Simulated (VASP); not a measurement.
System: rutile TiO2, space group P4_2/mnm, 6 atoms in the cell; a = 4.592 Å, c = 2.957 Å (tetragonal axes). Starting point: PBEsol, VASP PAW PBE potentials, release 64 (Ti_sv_GW, O_GW), no spin polarisation, no spin-orbit coupling, 3×3×4 k mesh, 450 eV cutoff, Gaussian smearing of 0.01 eV (VASP 6.6.1). Many-body step: G0W0 with cutoff of the response function 80 eV, empty bands 92, GW iterations 1 and frequency points 50.

In PBEsol the smallest gap over these k points is 1.85 eV, with direct gaps of 1.85 eV at Γ, 2.61 eV at (0.33, 0.33, 0.00) and 4.41 eV at Z.

### What does G0W0 give?

Over the k points that were corrected, the smallest gap goes from 1.85 eV in PBEsol (direct at Γ) to 3.70 eV in G0W0 (direct at Γ), a change of +1.85 eV (+100 %). Counted from the valence top, the lowest empty level moves by +1.85 eV at Γ, +1.83 eV at (0.33, 0.33, 0.00) and +1.75 eV at Z; over the 9 points that were corrected the shifts run from +1.72 to +1.85 eV: a spread of 0.13 eV on a mean of 1.78 eV, so one scissor shift describes this level well. The top filled level also moves against the valence top, by −0.15 eV at Z. The quasiparticle weight (renormalisation factor) lies between 0.70 and 0.72 for the top filled and first empty levels.

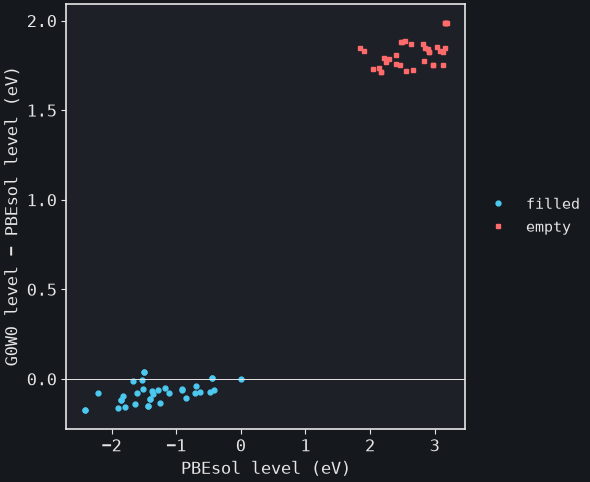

Change of each level from PBEsol to G0W0 against its PBEsol energy, both sets counted from their own valence top.

| k point | PBEsol direct gap (eV) | G0W0 direct gap (eV) |
| --- | --- | --- |
| Γ | 1.85 | 3.70 |
| (0.33, 0.33, 0.00) | 2.61 | 4.47 |
| Z | 4.41 | 6.32 |

The k mesh is coarse (spacing up to 0.53 Å⁻¹), so the values aren't converged. Bands, screening cutoff and mesh are small and nothing is extrapolated, so the quasiparticle values aren't converged. The PAW data sets were made with another functional. An odd mesh through Γ misses points on the zone boundary, where band edges often lie.

The VASP run behind this (6 atoms in its input) took 83 s of wall time on 8 MPI ranks of Intel Xeon Platinum 8488C (Sapphire Rapids). Launch command: `mpirun -np 8 vasp_std > vasp.out`. The host was shared with other jobs.
